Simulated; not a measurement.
System: ZrO2 (slab).

```xyz
9
Lattice="3.5975 0.0000 0.0000 -1.7987 3.1155 0.0000 0.0000 0.0000 33.0280" Properties=species:S:1:pos:R:3 pbc="T T T"
O     0.0000    0.0000    6.8553
Zr    1.7987    1.0385    7.6552
O     0.0000    2.0770    8.3927
O     1.7987    1.0385    9.8163
Zr    0.0000    2.0770   10.5614
O     0.0000    0.0000   11.3048
O     0.0000    2.0770   12.7280
Zr    0.0000    0.0000   13.4639
O     1.7987    1.0385   14.2559
```

Theory: DFT PBE+D3(BJ), scalar-relativistic, plane waves, PAW.

Question: Predict the valence pseudo-density and electron localisation function between the atoms.

Answer: Zr–O (2.16 Å): ρ at the midpoint is about 0.59 e/Å³; the ELF peaks at about 0.85 in the valence shell of O, 0.6 Å from its nucleus, and drops to about 0.20 between the two atoms; no shared electron pair shows on this line.
Zr–O (2.20 Å): ρ is about 0.53 e/Å³ halfway; the ELF peaks at about 0.85 in the valence shell of O, 0.6 Å from its nucleus, and drops to about 0.20 between the two atoms; no shared electron pair shows on this line.

Question: Does the calculation give a band gap?

Answer: It is gapped, with a Kohn–Sham gap of 3.6 eV at the computed k-points, an upper bound to the gap of this method.

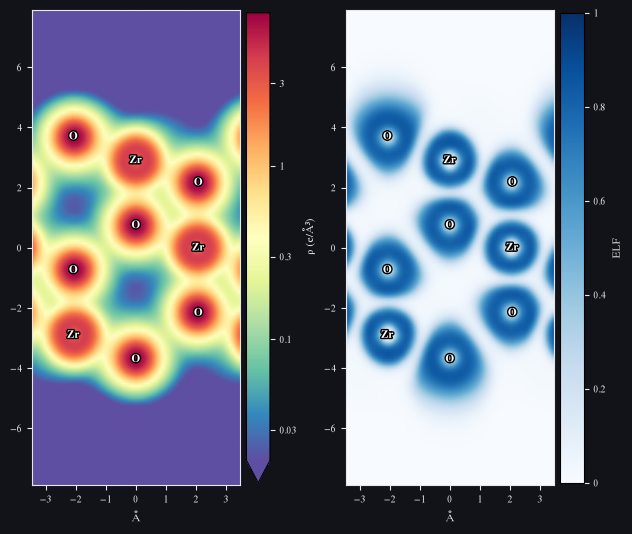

Computed valence pseudo-density and electron localisation function on the (110) plane of the calculation cell, a cut from vacuum to vacuum, in this order. 

In a PAW calculation such maps are meaningful between the atoms, not at the nuclei.

Time and hardware: the PBE+D3(BJ) single point behind this (9 atoms in its input) took 3.9 s of wall time on 4 threads of Intel Xeon 6975P-C (Granite Rapids), with a peak memory of 0.83 GiB. Command: `dft run input.yaml --threads 4 --pin off --max-ram 10240MiB --backend cpu --events-out ev --progress --plain --runs-dir out`. The host was shared, so the time is rough. The program was a development build.
